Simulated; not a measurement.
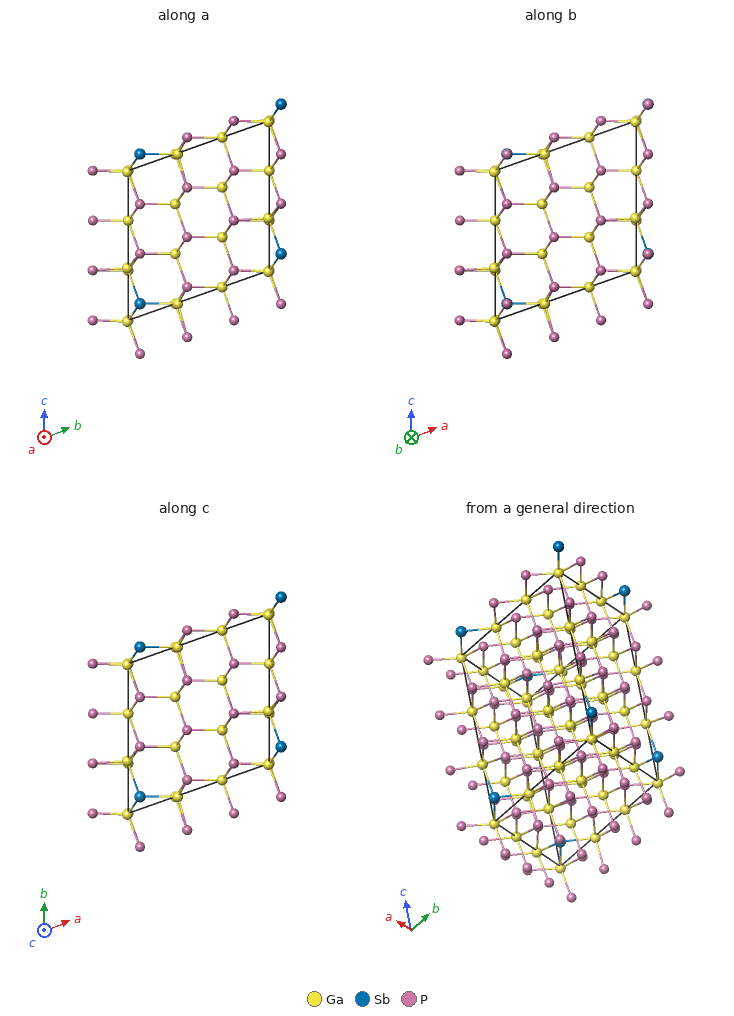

A ball-and-stick rendering, viewed along the a axis, along the b axis, along the c axis and from a general direction. The parallelepiped is the simulation cell. Some neighbours outside the box are added.

The composition is Ga27SbP26.

Q: What is P bonded to?

A: Each P has four Ga in a tetrahedral arrangement.

Q: What surrounds each Sb atom?

A: Each Sb has four Ga in a tetrahedral arrangement.

Q: How far does the bonding extend?

A: The bonds build a three-dimensional framework.

The model was built from a structure as deposited in the Crystallography Open Database, repeated into a supercell with a point defect put in. The atoms were relaxed in a fixed cell with DFT, PBE, plane-wave PAW, scalar-relativistic, frozen cores.

Timing: the run behind this (54 atoms in its input) took 2.4 min of wall time on 4 threads of Intel Xeon Platinum 8375C (Ice Lake), with a peak memory of 6.6 GiB. The host was shared, and the program was a development build.
